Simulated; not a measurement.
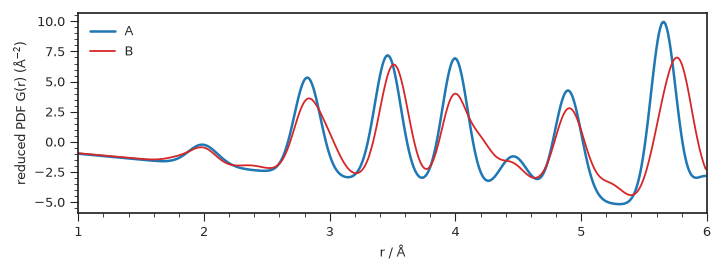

Simulated X-ray pair distribution function, G(r) = R(r)/r − 4πρ₀r, summed over the atomic distances of the structure with each pair weighted by the product of the atomic numbers (X-ray weights at Q = 0); every distance is a Gaussian of σ = 0.10 Å. Both curves are of BaTiO3 in space group P4mm, for two cells of different size. A: the geometry relaxed (final pressure about 1.2 GPa) with the program, DFT, PAW plane waves, r2scan+U; B: coordinates from a relaxation with DFT, PAW plane waves, pbe.

### Which cell is the larger, and by how much?

Cell B is larger: the volume of B is 4.3 % above that of A (12.80 and 13.35 Å³ per atom), a mean linear change of 1.4 %. The shortest distance is 1.897 Å in A and 1.812 Å in B.

### Give both cells.

Cell A: a = 3.992 Å, b = 3.992 Å, c = 4.016 Å, α = 90.00°, β = 90.00°, γ = 90.00°
Cell B: a = 3.985 Å, b = 3.985 Å, c = 4.202 Å, α = 90.00°, β = 90.00°, γ = 90.00°

Of two timed runs behind this (inputs of 10 atoms), the shorter took 2.7 min of wall time and the longer 3.6 min, on 2 threads of Arm Neoverse V1 or Arm Neoverse V2. The hosts were shared with other jobs. The program was a development build.
